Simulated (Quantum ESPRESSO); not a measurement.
**Run report: ZnO, relaxation of cell and atoms (part 2 of 2)**

Continued. System: ZnO (P1, 4 atoms in the cell). Method: Kohn-Sham DFT of a periodic cell, LDA, GBRV 1.5 LDA, no spin polarisation (Quantum ESPRESSO 7.5); cutoff 612.26 eV, 4×4×2 k-mesh, methfessel-paxton of 0.05 eV. The structure derives from an entry of the Crystallography Open Database.

Geometry of the input (Å; fractional positions):
```
3.2702  0.0267  -0.0926
-1.6120  2.7296  0.0676
-0.1483  0.0393  5.3446
Zn 0.3285  0.6644  0.0031
Zn 0.6726  0.3334  0.4952
O  0.3335  0.6635  0.3837
O  0.6653  0.3387  0.8822
```

**Output, continued**
```
          k =-0.5018-0.8879-0.3135 (  1650 PWs)   bands (ev):

  -114.3827-114.3071 -69.0576 -69.0387 -69.0274 -68.9765 -68.9680 -68.9501
    -8.7199  -8.4420   2.0114   2.2349   2.9601   2.9814   3.0969   3.1541
     3.8058   3.8903   3.9187   3.9713   4.2383   4.5640   6.6658   6.6963
     6.9288   7.0365  13.6737  13.8747  16.2439  16.9660  18.8585  19.5506
    21.8571  22.0857  23.6107  24.5428

     the Fermi energy is     8.6693 ev

!    total energy              =    -987.18536546 Ry
     estimated scf accuracy    <          1.2E-10 Ry
     smearing contrib. (-TS)   =       0.00000000 Ry
     internal energy E=F+TS    =    -987.18536546 Ry

     The total energy is F=E-TS. E is the sum of the following terms:
     one-electron contribution =    -807.73779964 Ry
     hartree contribution      =     424.38163239 Ry
     xc contribution           =     -97.59152725 Ry
     ewald contribution        =    -506.23767095 Ry

     convergence has been achieved in  10 iterations

     Forces acting on atoms (cartesian axes, Ry/au):

     atom    1 type  1   force =     0.00368997   -0.00415602    0.00002008
     atom    2 type  1   force =     0.00879105    0.00353113    0.02202631
     atom    3 type  2   force =    -0.01088029   -0.00367133   -0.01316721
     atom    4 type  2   force =    -0.00160073    0.00429622   -0.00887919

     Total force =     0.031795     Total SCF correction =     0.000075

     Computing stress (Cartesian axis) and pressure

          total   stress  (Ry/bohr**3)                   (kbar)     P=      -71.83
  -0.00046974  -0.00009009   0.00020211          -69.10      -13.25       29.73
  -0.00009009  -0.00017642  -0.00003948          -13.25      -25.95       -5.81
   0.00020211  -0.00003948  -0.00081878           29.73       -5.81     -120.45

     BFGS Geometry Optimization
     Energy error            =      9.6E-03 Ry
     Gradient error          =      2.2E-02 Ry/Bohr
     Cell gradient error     =      1.2E+02 kbar

     number of scf cycles    =   1
     number of bfgs steps    =   0

     enthalpy           new  =    -987.1853654631 Ry

     new trust radius        =       0.0758952834 bohr
     new conv_thr            =       0.0000000008 Ry

     new unit-cell volume =    311.50709 a.u.^3 (    46.16059 Ang^3 )
     density =      5.85491 g/cm^3

CELL_PARAMETERS (alat=  6.18255536)
   0.987665886   0.005906409  -0.022690250
  -0.488699668   0.831727922   0.016923470
  -0.036581614   0.010462587   1.599916111

ATOMIC_POSITIONS (alat)
Zn               0.0002779346        0.5538973496        0.0088130908
Zn               0.4847302633        0.2869965375        0.7861546702
O               -0.0106715017        0.5572848920        0.6154590897
O                0.4590584413        0.2955479878        1.4006115938

     NEW-OLD atomic charge density approx. for the potential
     New effective cutoffs (rho, wfc):  376.53   47.04

     Check: negative core charge=   -0.000002

     Self-consistent Calculation

[... 124 further cycles ...]
     iteration #  2     ecut=    45.00 Ry     beta= 0.50
     Davidson diagonalization with overlap
     ethr =  1.53E-03,  avg # of iterations =  2.0

     total energy              =    -987.13422772 Ry
     estimated scf accuracy    <       0.32966860 Ry

     iteration #  3     ecut=    45.00 Ry     beta= 0.50
     Davidson diagonalization with overlap
     ethr =  6.34E-04,  avg # of iterations =  2.0

     total energy              =    -987.19383655 Ry
     estimated scf accuracy    <       0.00655923 Ry

     iteration #  4     ecut=    45.00 Ry     beta= 0.50
     Davidson diagonalization with overlap
     ethr =  1.26E-05,  avg # of iterations =  2.0

     total energy              =    -987.19430217 Ry
     estimated scf accuracy    <       0.00135720 Ry

     iteration #  5     ecut=    45.00 Ry     beta= 0.50
     Davidson diagonalization with overlap
     ethr =  2.61E-06,  avg # of iterations =  2.0

     total energy              =    -987.19445121 Ry
     estimated scf accuracy    <       0.00001493 Ry

     iteration #  6     ecut=    45.00 Ry     beta= 0.50
     Davidson diagonalization with overlap
     ethr =  2.87E-08,  avg # of iterations =  2.0

     total energy              =    -987.19445366 Ry
     estimated scf accuracy    <       0.00000136 Ry

     iteration #  7     ecut=    45.00 Ry     beta= 0.50
     Davidson diagonalization with overlap
     ethr =  2.62E-09,  avg # of iterations =  1.3

     total energy              =    -987.19445374 Ry
     estimated scf accuracy    <       0.00000008 Ry

     iteration #  8     ecut=    45.00 Ry     beta= 0.50
     Davidson diagonalization with overlap
     ethr =  1.45E-10,  avg # of iterations =  2.0

     total energy              =    -987.19445379 Ry
     estimated scf accuracy    <          8.8E-09 Ry

     iteration #  9     ecut=    45.00 Ry     beta= 0.50
     Davidson diagonalization with overlap
     ethr =  1.69E-11,  avg # of iterations =  2.0

     total energy              =    -987.19445380 Ry
     estimated scf accuracy    <          1.0E-09 Ry

     iteration # 10     ecut=    45.00 Ry     beta= 0.50
     Davidson diagonalization with overlap
     ethr =  2.01E-12,  avg # of iterations =  2.0

     total energy              =    -987.19445380 Ry
     estimated scf accuracy    <          1.9E-11 Ry

     iteration # 11     ecut=    45.00 Ry     beta= 0.50
     Davidson diagonalization with overlap
     ethr =  1.00E-13,  avg # of iterations =  2.0

     End of self-consistent calculation

          k = 0.0000 0.0000 0.0000 (  1557 PWs)   bands (ev):

  -113.5044-113.5040 -68.1697 -68.1658 -68.1636 -68.1629 -68.1627 -68.1621
    -8.9890  -8.1309   3.0988   3.1547   3.1593   3.2089   3.3615   3.3669
     4.4626   4.4641   4.7002   4.7011   5.0048   8.3214   8.3308   9.0839
     9.1866   9.1908   9.9901  14.4467  17.4059  22.1055  22.1384  23.2363
    23.4536  23.4654  25.7531  27.4898

          k =-0.0002-0.0001-0.3180 (  1568 PWs)   bands (ev):

  -113.5043-113.5041 -68.1678 -68.1676 -68.1633 -68.1631 -68.1626 -68.1625
    -8.5756  -8.5742   2.8932   2.8934   3.2295   3.2311   3.2342   3.2360
     4.6063   4.6069   4.6070   4.6079   6.8679   6.8686   8.7573   8.7584
     8.7645   8.7652  12.6732  12.6743  19.2432  19.2451  22.3999  22.4108
    22.4178  22.4292  27.5353  27.5367

          k = 0.0002 0.2956 0.0001 (  1567 PWs)   bands (ev):

  -113.5043-113.5040 -68.1691 -68.1661 -68.1644 -68.1640 -68.1637 -68.1629
    -8.6310  -7.9874   2.8479   3.2293   3.3252   3.4354   3.6441   3.6732
     4.3315   4.4862   4.7253   4.8478   5.0422   6.5364   7.4215   7.5711
     8.6264   8.7621  12.4757  16.3207  17.2809  18.8133  20.8954  22.3396
    22.6426  23.5204  24.7852  27.1347

          k =-0.0000 0.2955-0.3178 (  1573 PWs)   bands (ev):

  -113.5042-113.5041 -68.1679 -68.1677 -68.1642 -68.1639 -68.1635 -68.1633
    -8.3120  -8.3104   2.7277   2.7289   3.4226   3.4256   3.4563   3.4578
     4.6103   4.6108   4.6173   4.6182   6.5344   6.5371   7.7553   7.7571
     8.1822   8.1828  13.9864  13.9890  18.6656  18.6692  20.7492  20.7619
    22.8244  22.8288  26.1896  26.2041

          k =-0.0004-0.5912-0.0003 (  1566 PWs)   bands (ev):

  -113.5042-113.5039 -68.1681 -68.1670 -68.1657 -68.1651 -68.1642 -68.1633
    -8.1744  -7.9110   2.8713   3.0262   3.4351   3.8003   3.8609   4.0185
     4.4918   4.6562   4.7551   4.8391   5.3312   5.4095   6.1637   6.7350
     7.7913   8.2780  15.0602  15.9667  16.6708  17.8539  19.8551  21.6157
    22.4470  23.6145  25.2154  28.0831

          k =-0.0006-0.5913-0.3182 (  1548 PWs)   bands (ev):

  -113.5041-113.5039 -68.1680 -68.1677 -68.1651 -68.1648 -68.1638 -68.1637
    -8.0320  -8.0303   2.6456   2.6478   3.6824   3.6833   3.7268   3.7299
     4.6840   4.6844   4.7799   4.7804   5.2443   5.2469   7.5566   7.5578
     7.7029   7.7061  14.8395  14.8419  17.7313  17.7396  20.4787  20.4915
    22.9965  22.9999  25.4247  25.4327

          k = 0.2564 0.1480 0.0001 (  1571 PWs)   bands (ev):

  -113.5043-113.5040 -68.1691 -68.1661 -68.1648 -68.1644 -68.1634 -68.1626
    -8.6302  -7.9865   2.8503   3.2300   3.3204   3.4356   3.6401   3.6763
     4.3323   4.4855   4.7253   4.8486   5.0421   6.5430   7.4280   7.5627
     8.6296   8.7579  12.4776  16.3155  17.2764  18.8175  20.8994  22.3533
    22.6196  23.5011  24.7837  27.1182

          k = 0.2562 0.1479-0.3179 (  1573 PWs)   bands (ev):

  -113.5042-113.5041 -68.1679 -68.1677 -68.1645 -68.1643 -68.1631 -68.1629
    -8.3112  -8.3095   2.7296   2.7311   3.4238   3.4273   3.4519   3.4532
     4.6099   4.6102   4.6175   4.6188   6.5387   6.5415   7.7587   7.7603
     8.1757   8.1767  13.9878  13.9901  18.6649  18.6725  20.7494  20.7623
    22.8050  22.8103  26.1880  26.2084

          k = 0.2566 0.4436 0.0002 (  1551 PWs)   bands (ev):

  -113.5042-113.5039 -68.1682 -68.1669 -68.1654 -68.1651 -68.1641 -68.1635
    -8.1876  -7.9028   3.0907   3.1544   3.5202   3.5937   4.0044   4.0792
     4.3235   4.4734   4.7704   4.9790   5.1212   5.7989   6.1804   6.3017
     7.7715   7.8514  15.1509  16.7494  17.6756  17.8759  20.3053  20.5127
    20.8422  23.7346  24.6758  27.9941

          k = 0.2564 0.4435-0.3178 (  1562 PWs)   bands (ev):

  -113.5041-113.5040 -68.1680 -68.1677 -68.1651 -68.1648 -68.1640 -68.1638
    -8.0351  -8.0333   2.8679   2.8690   3.4504   3.4522   3.7637   3.7646
     4.5954   4.5957   4.8408   4.8418   5.6282   5.6310   6.8080   6.8103
     7.7984   7.8009  15.6549  15.6591  18.0444  18.0454  19.0731  19.0769
    23.5918  23.5978  26.0870  26.0965

          k = 0.2560-0.4433-0.0002 (  1550 PWs)   bands (ev):

  -113.5042-113.5039 -68.1681 -68.1669 -68.1649 -68.1648 -68.1645 -68.1639
    -8.1881  -7.9041   3.0890   3.1558   3.5206   3.5977   4.0046   4.0847
     4.3244   4.4740   4.7681   4.9716   5.1185   5.8064   6.1705   6.2989
     7.7766   7.8490  15.1458  16.7569  17.6795  17.8844  20.2860  20.5313
    20.8616  23.7154  24.6801  27.9881

          k = 0.2558-0.4433-0.3182 (  1559 PWs)   bands (ev):

  -113.5041-113.5040 -68.1679 -68.1677 -68.1646 -68.1645 -68.1643 -68.1642
    -8.0359  -8.0343   2.8676   2.8691   3.4503   3.4516   3.7666   3.7696
     4.5943   4.5945   4.8389   4.8393   5.6242   5.6269   6.8117   6.8125
     7.7988   7.8017  15.6552  15.6579  18.0406  18.0502  19.0693  19.0764
    23.6132  23.6219  26.0848  26.0948

          k = 0.2562-0.1476-0.0001 (  1567 PWs)   bands (ev):

  -113.5043-113.5040 -68.1691 -68.1661 -68.1645 -68.1641 -68.1636 -68.1629
    -8.6309  -7.9875   2.8488   3.2299   3.3236   3.4352   3.6443   3.6740
     4.3321   4.4858   4.7256   4.8465   5.0412   6.5397   7.4212   7.5696
     8.6261   8.7621  12.4753  16.3213  17.2857  18.8098  20.8924  22.3436
    22.6440  23.5161  24.7815  27.1300

          k = 0.2560-0.1477-0.3180 (  1571 PWs)   bands (ev):

  -113.5042-113.5040 -68.1678 -68.1677 -68.1642 -68.1640 -68.1634 -68.1632
    -8.3118  -8.3104   2.7288   2.7293   3.4233   3.4241   3.4558   3.4569
     4.6102   4.6104   4.6176   4.6179   6.5348   6.5356   7.7583   7.7593
     8.1817   8.1822  13.9852  13.9875  18.6693  18.6700  20.7500  20.7538
    22.8235  22.8257  26.1998  26.2019

          k =-0.5127-0.2960-0.0001 (  1568 PWs)   bands (ev):

  -113.5042-113.5039 -68.1682 -68.1670 -68.1661 -68.1656 -68.1638 -68.1628
    -8.1731  -7.9088   2.8734   3.0291   3.4292   3.8014   3.8600   4.0142
     4.4923   4.6569   4.7555   4.8412   5.3332   5.4186   6.1668   6.7254
     7.7984   8.2728  15.0528  15.9605  16.6641  17.8464  19.8747  21.6285
    22.4148  23.5938  25.1980  28.0980

          k =-0.5129-0.2961-0.3181 (  1548 PWs)   bands (ev):

  -113.5041-113.5039 -68.1681 -68.1678 -68.1654 -68.1652 -68.1634 -68.1632
    -8.0303  -8.0285   2.6482   2.6513   3.6770   3.6777   3.7280   3.7308
     4.6846   4.6849   4.7824   4.7829   5.2466   5.2509   7.5494   7.5505
     7.7054   7.7080  14.8384  14.8411  17.7346  17.7463  20.4699  20.4834
    22.9718  22.9752  25.4220  25.4362

          k =-0.5125-0.0004 0.0000 (  1550 PWs)   bands (ev):

  -113.5042-113.5039 -68.1682 -68.1669 -68.1654 -68.1652 -68.1641 -68.1635
    -8.1872  -7.9031   3.0902   3.1550   3.5219   3.5927   4.0017   4.0800
     4.3237   4.4736   4.7704   4.9802   5.1216   5.7999   6.1789   6.3014
     7.7722   7.8507  15.1502  16.7542  17.6699  17.8795  20.2933  20.5217
    20.8448  23.7270  24.6791  27.9842

          k =-0.5127-0.0004-0.3180 (  1562 PWs)   bands (ev):

  -113.5041-113.5040 -68.1680 -68.1678 -68.1651 -68.1649 -68.1639 -68.1637
    -8.0350  -8.0333   2.8684   2.8695   3.4501   3.4519   3.7620   3.7641
     4.5959   4.5962   4.8409   4.8417   5.6282   5.6309   6.8080   6.8102
     7.7999   7.8020  15.6549  15.6587  18.0371  18.0431  19.0732  19.0818
    23.5942  23.6021  26.0826  26.0932

          k =-0.5131-0.8872-0.0004 (  1568 PWs)   bands (ev):

  -113.5042-113.5039 -68.1681 -68.1670 -68.1658 -68.1652 -68.1641 -68.1632
    -8.1736  -7.9117   2.8706   3.0291   3.4336   3.8022   3.8594   4.0183
     4.4926   4.6559   4.7553   4.8400   5.3335   5.4057   6.1631   6.7338
     7.7919   8.2780  15.0599  15.9617  16.6823  17.8590  19.8403  21.6175
    22.4439  23.6126  25.2129  28.0803

          k =-0.5133-0.8873-0.3184 (  1548 PWs)   bands (ev):

  -113.5041-113.5039 -68.1679 -68.1678 -68.1651 -68.1649 -68.1638 -68.1636
    -8.0317  -8.0303   2.6473   2.6479   3.6814   3.6820   3.7270   3.7284
     4.6841   4.6842   4.7808   4.7809   5.2443   5.2451   7.5562   7.5572
     7.7070   7.7082  14.8364  14.8369  17.7398  17.7410  20.4769  20.4804
    22.9940  22.9974  25.4356  25.4359

     the Fermi energy is     9.6586 ev

!    total energy              =    -987.19445380 Ry
     estimated scf accuracy    <          9.5E-13 Ry
     smearing contrib. (-TS)   =       0.00000000 Ry
     internal energy E=F+TS    =    -987.19445380 Ry

     The total energy is F=E-TS. E is the sum of the following terms:
     one-electron contribution =    -792.26159137 Ry
     hartree contribution      =     418.17844423 Ry
     xc contribution           =     -97.71830330 Ry
     ewald contribution        =    -515.39300336 Ry

     convergence has been achieved in  11 iterations

     Forces acting on atoms (cartesian axes, Ry/au):

     atom    1 type  1   force =    -0.00002751   -0.00009979    0.00007312
     atom    2 type  1   force =    -0.00001614    0.00006045   -0.00003693
     atom    3 type  2   force =    -0.00010687   -0.00001216    0.00006613
     atom    4 type  2   force =     0.00015052    0.00005150   -0.00010231

     Total force =     0.000270     Total SCF correction =     0.000004

     Computing stress (Cartesian axis) and pressure

          total   stress  (Ry/bohr**3)                   (kbar)     P=        0.87
   0.00000780   0.00000271   0.00000138            1.15        0.40        0.20
   0.00000271   0.00000374   0.00000175            0.40        0.55        0.26
   0.00000138   0.00000175   0.00000627            0.20        0.26        0.92

=------------------------------------------------------------------------------=
   JOB DONE.
=------------------------------------------------------------------------------=
```

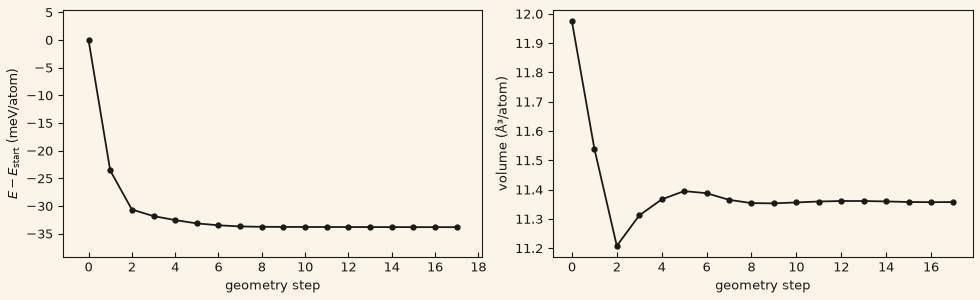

**Figure 1.** Progress of the relaxation, step by step (steps are counted from 0).

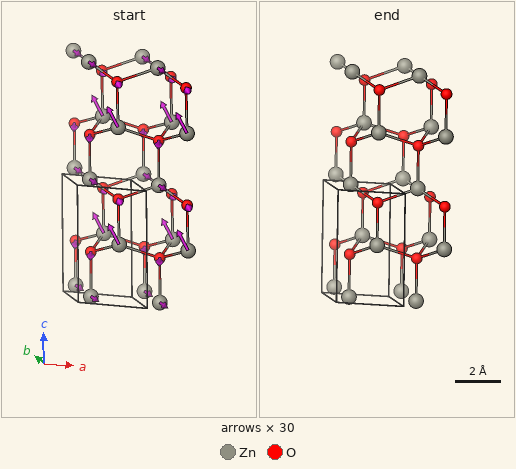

**Figure 2.** Before (left) and after (right) the relaxation, at one scale (ball-and-stick view of the cell of the calculation, repeated 2 × 2 × 2, seen slightly off an axis). The pink arrows give the displacements (without the part carried along by the change of the cell), magnified 30 times. After 17 geometry steps the energy has fallen by 33.8 meV per atom. Largest force component: 0.62 eV/Å at the start, 0.005 eV/Å at the end. Zn2 moves most relative to the cell: 0.037 Å. Largest moves by element: Zn 0.037 Å, O 0.020 Å. The drawn cell changes as follows: a 3.272 → 3.192 Å (−2.4 %), b 3.171 → 3.196 Å (+0.8 %), c 5.347 → 5.145 Å (−3.8 %), α 87.6° → 90.0°, β 93.2° → 90.0°; the volume changes by −5.2 %. Distances before and after: Zn2–O4 2.071 → 1.951 Å, Zn1–O3 2.034 → 1.951 Å, Zn1–O4 1.994 → 1.945 Å, Zn2–O3 1.929 → 1.946 Å. Among the angles that change: O3–Zn2–O4 103.7° → 108.5°, Zn1–O4–Zn2 113.1° → 108.7°, Zn1–O3–Zn2 105.2° → 108.7°. The space group (tolerance 0.01 Å) goes from P1 (No. 1) to P6_3mc (No. 186). (Atoms are counted from 1 in the order of the input.)

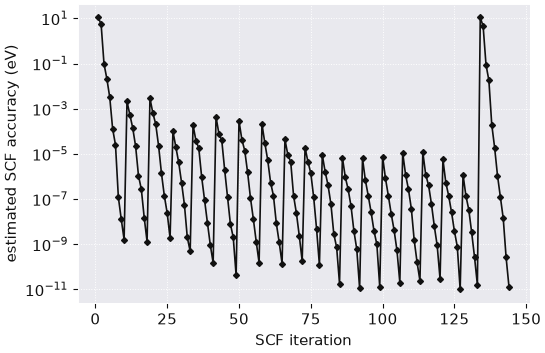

**Figure 3.** Convergence of the self-consistent field: estimated SCF accuracy against the iteration. The field takes 144 iterations in all.

Cost: the LDA cell relaxation behind this (4 atoms in its input) took 5.6 min of wall time on one thread of Intel Xeon Platinum 8488C (Sapphire Rapids). The command was `OMP_NUM_THREADS=1 pw.x -in pw.in > pw.out`. The host was shared with other jobs, which can slow a run.
